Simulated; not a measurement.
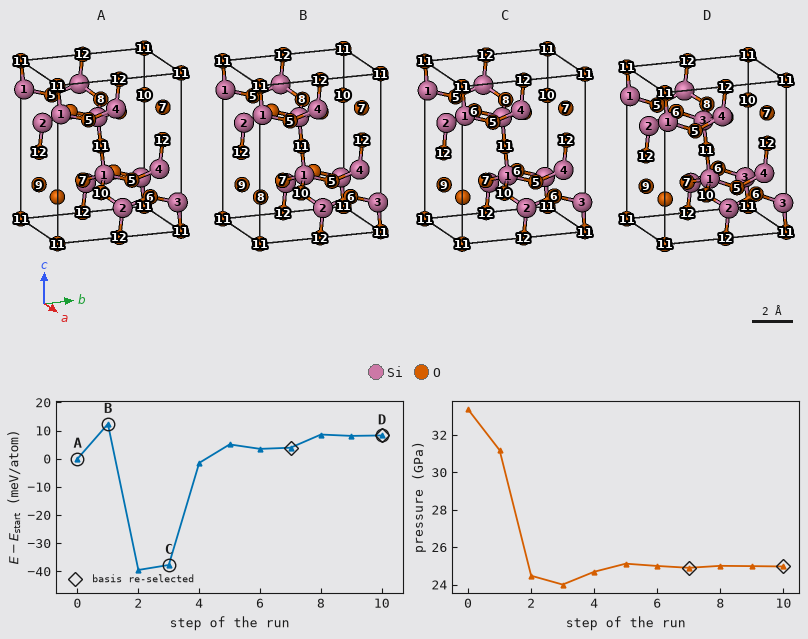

Frames of a relaxation of a crystal of SiO₂ (set up in Imma), marked on the history of the run. The picture is a ball-and-stick view of the conventional cell (2 times the calculation's cell), seen slightly off an axis. Lengths and directions refer to the drawn axes.

Case: relaxed at 25 GPa.

Level of theory: DFT LDA, scalar-relativistic, plane waves, PAW.

Input
```yaml
crystal:
  lattice:
    - [-2.5633628012, 3.3433357809, 4.1328913339]
    - [2.5633628012, -3.3433357809, 4.1328913339]
    - [2.5633628012, 3.3433357809, -4.1328913339]
  atoms:
    - { symbol: Si, position: [0.8434743841, 0.8162369851, 0.0272373989] }
    - { symbol: Si, position: [0.7110004138, 0.1837630149, 0.5272373989] }
    - { symbol: Si, position: [0.1565256159, 0.1837630149, 0.9727626011] }
    - { symbol: Si, position: [0.2889995862, 0.8162369851, 0.4727626011] }
    - { symbol: O, position: [0.0138177876, 0.7638177876, 0.25] }
    - { symbol: O, position: [0.9861822124, 0.2361822124, 0.75] }
    - { symbol: O, position: [0.6773488237, 0.5, 0.6773488237] }
    - { symbol: O, position: [0.3226511763, 0.0, 0.8226511763] }
    - { symbol: O, position: [0.3226511763, 0.5, 0.3226511763] }
    - { symbol: O, position: [0.6773488237, 0.0, 0.1773488237] }
    - { symbol: O, position: [0.0, 0.0, 0.0] }
    - { symbol: O, position: [0.5, 0.0, 0.5] }
basis:
  ecutwfc: 420
kpoints:
  mp_grid: { grid: [6, 6, 6] }
hamiltonian:
  xc: lda
scf:
  occupations: { method: gaussian, width: 0.02 }
output:
  forces: true
  stress: true
  eigenvalues: true
relax:
  adjacent_minimum: "off"
  f_tol: 0.008
  max_steps: 50
  cell: { stress_tol: 0.08, p_target: 25.0 }
```

Command:
```bash
dft run input.yaml --threads 2 --pin off --max-ram 5120MiB --backend cpu --events-out ev --progress --plain --runs-dir out
```

**Describe the path.**

Over 8 accepted moves (10 points after the start) the energy rises by 8.3 meV per atom. With the target pressure of 25 GPa, the enthalpy E + pV changes by −35.5 meV per atom. Largest force component: 1.4 eV/Å at the start, 0.0013 eV/Å at the end. The pressure goes from 33.37 to 24.97 GPa. At 2 points the geometry stayed and the basis and grid were re-selected for the new cell (energy shift of 0.4 meV per atom at most each time). The largest moves relative to the cell, 0.28 Å, are those of O5 and O6. O6 goes along +c. By element the largest moves are O 0.28 Å, Si 0.08 Å. The volume changes by −2.4 %, with a 5.127 → 5.298 Å (+3.3 %), b 6.687 → 6.580 Å (−1.6 %), c 8.266 → 7.934 Å (−4.0 %). Among the contacts that change: Si1–O5 1.551 → 1.594 Å, Si1–O11 1.530 → 1.551 Å, Si1–O10 1.546 → 1.564 Å. Bond angles that change, for instance: Si1–O5–Si4 147.6° → 135.1°, O5–Si4–O12 113.1° → 118.8°, O8–Si4–O12 107.5° → 103.4°. The space group stays Imma (No. 74). Energy changes below include the shifts from bases selected anew. From step 0 to 1: O atoms move most (0.06 Å), volume −1.5 %, energy +12.4 meV per atom. From step 1 to 3: O atoms move most (0.04 Å), volume +2.2 %, energy −50.1 meV per atom. From step 3 to 10: O atoms move most (0.20 Å), volume −3.1 %, energy +46.0 meV per atom.

| step | E − E(0), meV/atom | largest force component, eV/Å | pressure, GPa | volume, Å³/atom | note |
| --- | --- | --- | --- | --- | --- |
| 0 | 0.00 | 1.3525 | 33.37 | 11.807 |  |
| 1 | 12.36 | 0.8693 | 31.19 | 11.634 |  |
| 2 | -39.50 | 0.4718 | 24.48 | 11.922 |  |
| 3 | -37.73 | 0.4044 | 24.01 | 11.893 |  |
| 4 | -1.46 | 0.4817 | 24.69 | 11.592 |  |
| 5 | 5.11 | 0.0840 | 25.12 | 11.544 |  |
| 6 | 3.52 | 0.0028 | 25.00 | 11.554 |  |
| 7 | 3.93 | 0.0028 | 24.90 | 11.554 | same geometry, new basis |
| 8 | 8.61 | 0.0084 | 25.01 | 11.523 |  |
| 9 | 8.13 | 0.0013 | 24.99 | 11.526 |  |
| 10 | 8.29 | 0.0013 | 24.97 | 11.526 | same geometry, new basis |

Run time: the run behind this (12 atoms in its input) took 54 s of wall time on 2 threads of Intel Xeon Platinum 8559C (Emerald Rapids), with a peak memory of 0.56 GiB. The host was shared, and the program was a development build.
